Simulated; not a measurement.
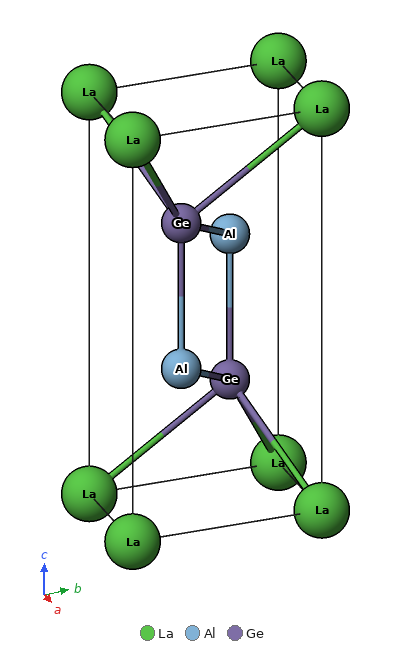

Ball-and-stick representation of a periodic structure, projected slightly off an axis. The conventional unit cell is outlined; an atom on or near a face, edge or corner is repeated at each equivalent position. Cell: a = 4.28 Å, b = 4.28 Å, c = 7.09 Å, α = 90.00°, β = 90.00°, γ = 120.00°.

The structure was taken from a structure as deposited in the Crystallography Open Database. Earlier steps of the study may have refined or changed the cell and positions. It was the input of a calculation with the program.

### Notes on the structure:

Chemical formula LaAl2Ge2. Space group P-3m1 (No. 164), lattice primitive hexagonal. The prototype is CaAl₂Si₂ type. It has 5 atoms to the cell (1 La, 2 Al, 2 Ge). The coordination shell of La holds six Ge in an octahedral arrangement at about 3.1 Å. Each Al atom is coordinated by four Ge in a distorted tetrahedral arrangement at about 2.6 Å. Around each Ge lie four Al and three La (about 2.6 Å to Al, 3.1 Å to La). The bonds build a three-dimensional framework.

Calculation details: unnamed code, DFT r2SCAN, scalar-relativistic, plane waves, PAW; plane-wave cutoff 500 eV, 8×8×4 k-mesh, Gaussian smearing of 0.05 eV, no spin polarisation.

### What is the band gap, if any?

No gap: in this calculation bands cross the Fermi level.

### How are the electrons shared out in a Bader analysis?

La +1.45 e; Al +1.67 e; Ge -2.40 e.

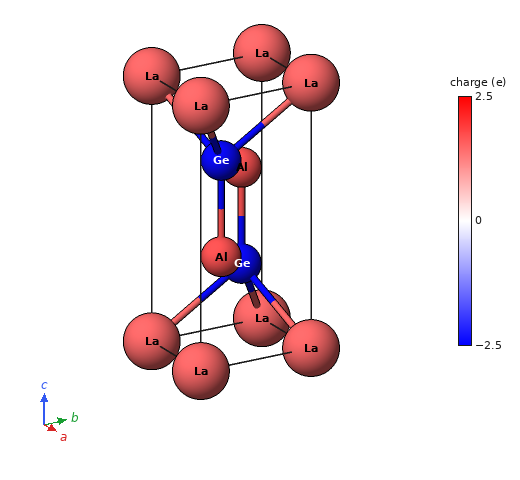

The atoms coloured by those charges. The run's cell of 5 atoms is drawn.

### Is this the optimised geometry for these settings?

Yes. All forces vanish to within 0.01 eV/Å. The pressure is 0.0 GPa, close to zero.

The r2SCAN single point behind this (5 atoms in its input) took 35 s of wall time on 4 threads of Arm Neoverse V1, with a peak memory of 0.89 GiB. Command: `dft run input.yaml --threads 4 --pin off --max-ram 8192MiB --backend cpu --events-out ev --progress --plain --runs-dir out`. The host was shared, and the program was a development build.
